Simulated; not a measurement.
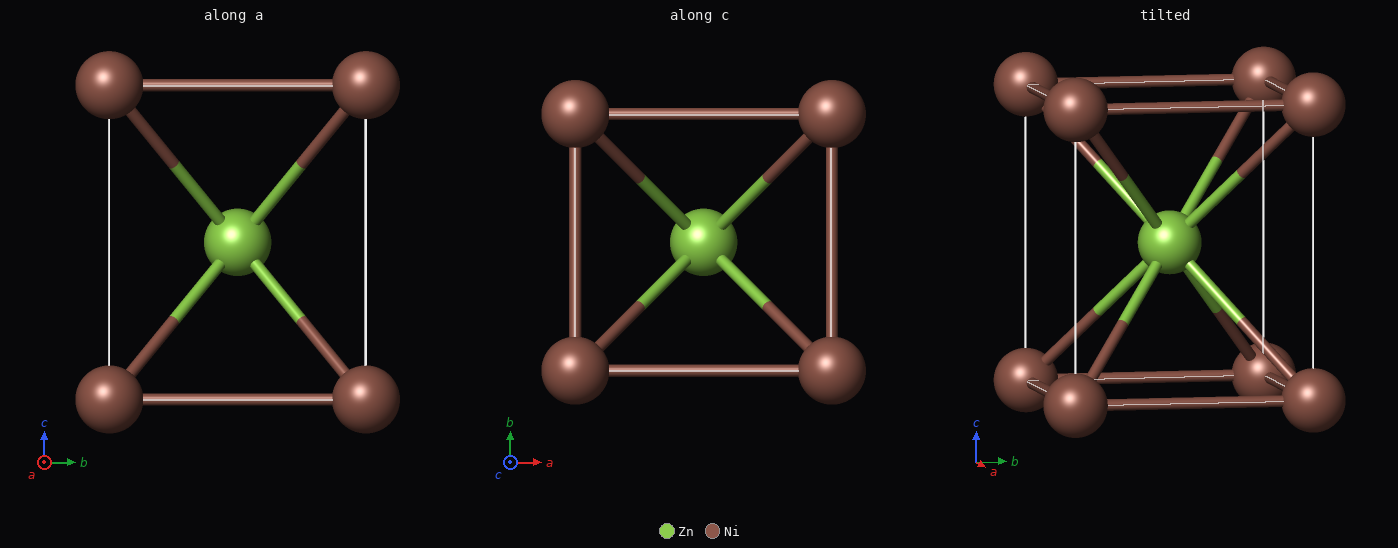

Crystal structure, ball-and-stick style, seen along the a axis, along the c axis and slightly off an axis. The lines enclose the conventional unit cell; boundary atoms appear with their images.

### Work out the formula from the picture.

ZnNi. The cell holds 1 Zn, 1 Ni, counting shared atoms by their share.

### Identify the space group.

P4/mmm (No. 123), with Zn on 1d and Ni on 1a.

### What extended units do the bonds make?

The bonds build a three-dimensional framework.

The model was built from a structure as deposited in the Crystallography Open Database, with elements exchanged, so it need not be a known form of the compound. The geometry comes from a coarse first relaxation with the program, DFT PBE, scalar-relativistic, plane waves, PAW.

The PBE cell relaxation behind this (2 atoms in its input) took 8 s of wall time on one thread (processor not recorded). The program was a development build.
